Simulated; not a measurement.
## Two runs on NiSi

System: NiSi (4 atoms in the cell).
Method of the first run: DFT PBE, scalar-relativistic, plane waves, PAW, no spin polarisation.

The structure derives from an entry of the Crystallography Open Database. Text and figures count atoms from 1; the logs count them from 0 in places.

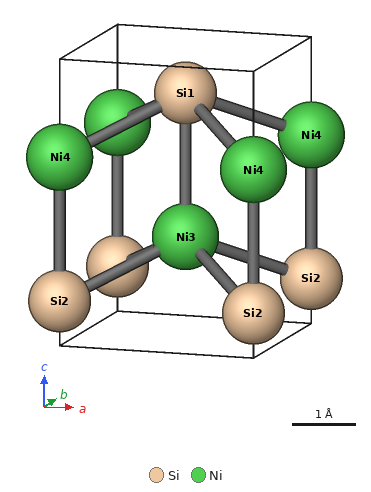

The input geometry (ball-and-stick view of the cell of the calculation, seen slightly off an axis; atoms are numbered from 1 in the order of the input). An atom can appear more than once, as a periodic image. Near neighbours in the periodic cell (some may lie outside the picture): Si has 6 Ni at 2.35 to 2.39 Å; Ni has 6 Si at 2.35 to 2.39 Å.

**The input, the first run**
```yaml
crystal:
  lattice:
    - [3.2844298322, 0.0, 0.0]
    - [0.0, 3.0139411231, 0.0]
    - [0.0, 0.0, 4.7093899524]
  atoms:
    - { symbol: Si, position: [0.5, 0.5, 0.8431827238] }
    - { symbol: Si, position: [0.0, 0.0, 0.1568172762] }
    - { symbol: Ni, position: [0.5, 0.5, 0.3423059774] }
    - { symbol: Ni, position: [0.0, 0.0, 0.6576940226] }
basis:
  ecutwfc: 420
kpoints:
  mp_grid: { grid: [16, 14, 10] }
hamiltonian:
  xc: pbe
scf:
  occupations: { method: gaussian, width: 0.15 }
output:
  forces: true
  stress: true
  eigenvalues: true
```

Command:
```bash
dft run input.yaml --threads 1 --pin off --max-ram 2560MiB --backend cpu --events-out ev --progress --plain --runs-dir out
```

Hardware: 1 thread of Arm Neoverse V1, 24 GiB of memory available, shared host.

**Output, shortened to warnings, some set-up lines, iterations and results (the first run)**
```
Basis set: ecut = 420 eV, 911 PW (Γ), exchange–correlation on 48×48×64 points (8 copies of the dense FFT grid, shifted against one another)
Symmetry: 8 space group operations
k-points: 432 of 2240
Initial density: superposition of atomic densities (neutral atoms: chi_scale 0, normalization atom), corrected by the library's trained network
[...]
SCF iter   1: F=—  HF=-12952.881886 eV  |F-HF|=—  |Δ(HF+E_count)|=         —  Δρ=4.99e-3  dr2=4.22e-3  ethr=1.77e-3  ⟨swp⟩=5.2  Hψ=48571  notcnv=0
SCF iter   2: F=—  HF=-12952.880909 eV  |F-HF|=—  |Δ(HF+E_count)|=   9.77e-4  Δρ=2.44e-3  dr2=1.40e-3  ethr=9.58e-6  ⟨swp⟩=2.0  Hψ=20308  notcnv=0
SCF iter   3: F=—  HF=-12952.880583 eV  |F-HF|=—  |Δ(HF+E_count)|=   3.26e-4  Δρ=6.95e-4  dr2=1.84e-4  ethr=3.17e-6  ⟨swp⟩=2.5  Hψ=17578  notcnv=0
SCF iter   4: F=—  HF=-12952.880553 eV  |F-HF|=—  |Δ(HF+E_count)|=   2.94e-5  Δρ=1.81e-4  dr2=2.02e-5  ethr=4.19e-7  ⟨swp⟩=2.6  Hψ=19827  notcnv=0
SCF iter   5: F=—  HF=-12952.880548 eV  |F-HF|=—  |Δ(HF+E_count)|=   5.38e-6  Δρ=7.64e-5  dr2=2.44e-6  ethr=4.58e-8  ⟨swp⟩=2.0  Hψ=17226  notcnv=0
SCF iter   6: F=—  HF=-12952.880548 eV  |F-HF|=—  |Δ(HF+E_count)|=   2.61e-7  Δρ=1.38e-5  dr2=1.42e-7  ethr=5.54e-9  ⟨swp⟩=1.2  Hψ=11659  notcnv=0
SCF iter   7: F=-12952.880548 eV  HF=-12952.880548 eV  |F-HF|=4.53e-9  |Δ(HF+E_count)|=   2.20e-8  Δρ=4.18e-6  dr2=4.95e-9  ethr=2.27e-10  ⟨swp⟩=5.9  Hψ=47105  notcnv=0
SCF 1 converged in 7 iterations: F = -12952.880548 eV  dr2 = 4.95e-9
SCF converged after 7 iterations
Free energy (F): -12952.880548 eV
Harris-Foulkes:  -12952.880548 eV  (|F-HF|=4.53e-9)
Internal energy: -12952.867398 eV  (E = F + TS)
E sigma→0 (E₀):  -12952.873973 eV
Entropy (-TS):   -0.013150 eV (-3.288 meV/atom)
Fermi energy:    15.678306 eV
--- Per-component energies (eV) ---
  E_band       = -613.355694
  E_kinetic    = 656.749915
  E_local      = -8940.299497  (includes V_loc(G=0)·N_el)
  E_nonlocal   = 1321.406157
  E_hartree    = 3863.802072
  E_xc         = -284.767238
  E_vxc        = -318.750223  (∫ρ·V_xc dr)
  E_paw        = -4287.119053  (= ΣΔE_a)
  E_vpaw       = -1060.073674  (= ΣTr[D̂ρ^β])
  E_aug_tail   = 0.001193  (compensation charges beyond the density's cutoff)
  E_ewald      = -5282.640946
  E_smearing   = -0.013150  (= −TS)
  E_closure    = 0.000000  (closes the sum)
  Σ components = -12952.880548   (vs F -12952.880548, Δ=0.00e0)
--- Forces (eV/Å), atoms counted from 1 ---
  atom   1  Si     0.00000000     0.00000000    -0.01637285
  atom   2  Si     0.00000000     0.00000000     0.01637285
  atom   3  Ni     0.00000000     0.00000000     0.00054145
  atom   4  Ni     0.00000000     0.00000000    -0.00054145
  max |Σ_I F_I| component: 0.00e0 eV/Å
--- Stress (GPa, compression-positive) ---
        0.593960       0.000000       0.000000
        0.000000       0.943648       0.000000
        0.000000       0.000000       0.649705
  P = ⅓ Tr σ = 0.7291 GPa (7.291 kbar)
```

The input of the second run differs as follows (lines with − go, lines with + come):
```diff
-    - [3.2844298322, 0.0, 0.0]
-    - [0.0, 3.0139411231, 0.0]
+    - [2.9025193866, 0.0, 0.0]
+    - [0.0, 3.4212304641, 0.0]
+  precision: f64
+  xc_grid: 4
+  eigensolver: { kind: davidson }
```

How does the second run compare with the first run?

With the same functional and potentials, the second run lies 5.3 meV per atom higher (other lines of the input change too). The pressure goes from 0.73 to −0.66 GPa. The largest force goes from 0.016 to 0.107 eV/Å. The volume per atom goes from 11.65 to 11.69 Å³. The number of SCF iterations is the same. The plane waves at Γ go from 911 to 925. On the same kind of shared host the second run took about 1.6 times as long.

**Output, shortened to warnings, some set-up lines, iterations and results (the second run)**
```
Basis set: ecut = 420 eV, 925 PW (Γ), exchange–correlation on 80×96×128 points (64 copies of the dense FFT grid, shifted against one another)
Symmetry: 8 space group operations
k-points: 432 of 2240
Initial density: superposition of atomic densities (neutral atoms: chi_scale 0, normalization atom), corrected by the library's trained network
[...]
SCF iter   1: F=—  HF=-12952.859980 eV  |F-HF|=—  |Δ(HF+E_count)|=         —  Δρ=5.74e-3  dr2=6.46e-3  ethr=1.77e-3  ⟨swp⟩=8.1  Hψ=55079  notcnv=0
SCF iter   2: F=—  HF=-12952.859868 eV  |F-HF|=—  |Δ(HF+E_count)|=   1.12e-4  Δρ=2.72e-3  dr2=2.14e-3  ethr=1.47e-5  ⟨swp⟩=3.8  Hψ=28706  notcnv=0  defer=17
SCF iter   3: F=—  HF=-12952.859385 eV  |F-HF|=—  |Δ(HF+E_count)|=   4.83e-4  Δρ=1.23e-3  dr2=6.44e-4  ethr=4.87e-6  ⟨swp⟩=3.1  Hψ=24775  notcnv=0  defer=6
SCF iter   4: F=—  HF=-12952.859291 eV  |F-HF|=—  |Δ(HF+E_count)|=   9.39e-5  Δρ=3.55e-4  dr2=8.12e-5  ethr=1.46e-6  ⟨swp⟩=2.9  Hψ=22673  notcnv=0  defer=3
SCF iter   5: F=—  HF=-12952.859286 eV  |F-HF|=—  |Δ(HF+E_count)|=   5.38e-6  Δρ=8.39e-5  dr2=1.95e-6  ethr=4.21e-9  ⟨swp⟩=4.0  Hψ=57051  notcnv=0  defer=1
SCF iter   6: F=—  HF=-12952.859285 eV  |F-HF|=—  |Δ(HF+E_count)|=   1.02e-7  Δρ=4.36e-5  dr2=6.33e-7  ethr=4.21e-9  ⟨swp⟩=2.0  Hψ=21288  notcnv=0  defer=1
SCF iter   7: F=-12952.859285 eV  HF=-12952.859285 eV  |F-HF|=1.33e-8  |Δ(HF+E_count)|=   1.07e-7  Δρ=6.61e-6  dr2=1.57e-8  ethr=1.44e-9  ⟨swp⟩=2.8  Hψ=21820  notcnv=0  …
SCF 1 converged in 7 iterations: F = -12952.859285 eV  dr2 = 1.57e-8
  Residual-converged pass: ⟨swp⟩=3.8  Hψ=31726  notcnv=0  max |occ|·‖R‖ = 6.7e-6 eV (tolerance 6.7e-6 eV)  dr2=1.72e-8  dr2_onsite=2.12e-8  max |Δocc| = 6.7e-9
SCF converged after 7 iterations
Free energy (F): -12952.859285 eV
Harris-Foulkes:  -12952.859285 eV  (|F-HF|=1.33e-8)
Internal energy: -12952.845776 eV  (E = F + TS)
E sigma→0 (E₀):  -12952.852531 eV
Entropy (-TS):   -0.013510 eV (-3.377 meV/atom)
Fermi energy:    15.606477 eV
--- Per-component energies (eV) ---
  E_band       = -614.150239
  E_kinetic    = 656.257467
  E_local      = -8954.035897  (includes V_loc(G=0)·N_el)
  E_nonlocal   = 1321.580751
  E_hartree    = 3870.492625
  E_xc         = -284.520911
  E_vxc        = -318.428034  (∫ρ·V_xc dr)
  E_paw        = -4287.342953  (= ΣΔE_a)
  E_vpaw       = -1060.514210  (= ΣTr[D̂ρ^β])
  E_aug_tail   = 0.001045  (compensation charges beyond the density's cutoff)
  E_ewald      = -5275.277902
  E_smearing   = -0.013510  (= −TS)
  E_closure    = 0.000000  (closes the sum)
  Σ components = -12952.859285   (vs F -12952.859285, Δ=0.00e0)
--- Forces (eV/Å), atoms counted from 1 ---
  atom   1  Si    -0.00000000     0.00000000    -0.10691456
  atom   2  Si     0.00000000     0.00000000     0.10691456
  atom   3  Ni    -0.00000000     0.00000000    -0.02382195
  atom   4  Ni     0.00000000     0.00000000     0.02382195
  max |Σ_I F_I| component: 1.39e-17 eV/Å
--- Stress (GPa, compression-positive) ---
        1.147702       0.000000       0.000000
        0.000000      -3.204198       0.000000
        0.000000       0.000000       0.084891
  P = ⅓ Tr σ = -0.6572 GPa (-6.572 kbar)
```

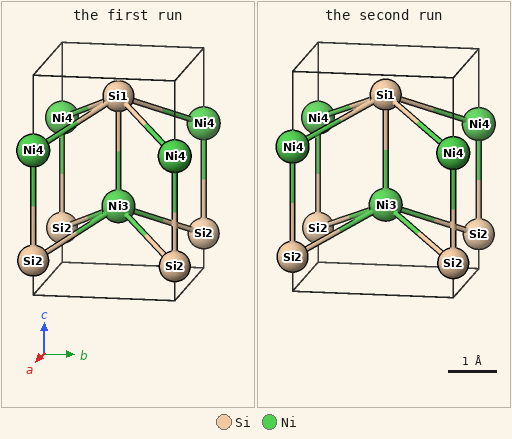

The two input geometries at one scale (ball-and-stick view of the cell of the calculation, seen slightly off an axis). The atoms keep their places relative to the cell (all moves are under 0.005 Å). Cell: a 3.284 → 2.903 Å (−11.6 %), b 3.014 → 3.421 Å (+13.5 %), c stays at 4.709 Å. Volume +0.3 %. Among the contacts that change: Si1–Ni4 2.394 → 2.407 Å.

**The two runs side by side**

| quantity | the first run | the second run |
| --- | --- | --- |
| outcome | converged | converged |
| free energy per atom (eV) | −3238.2201 | −3238.2148 |
| energy per atom, smearing taken to zero (eV) | −3238.2185 | −3238.2131 |
| gap on the mesh (eV) | 0.00 | 0.00 |
| pressure (GPa) | 0.73 | −0.66 |
| volume per atom (Å³) | 11.65 | 11.69 |
| largest force (eV/Å) | 0.016 | 0.107 |
| SCF iterations | 7 | 7 |
| irreducible k-points | 432 | 432 |
| plane waves at Γ | 911 | 925 |
| wall time (shared host) | 27 s | 42 s |

For both runs: The run has no spin polarisation, so a magnetic state may lie lower.
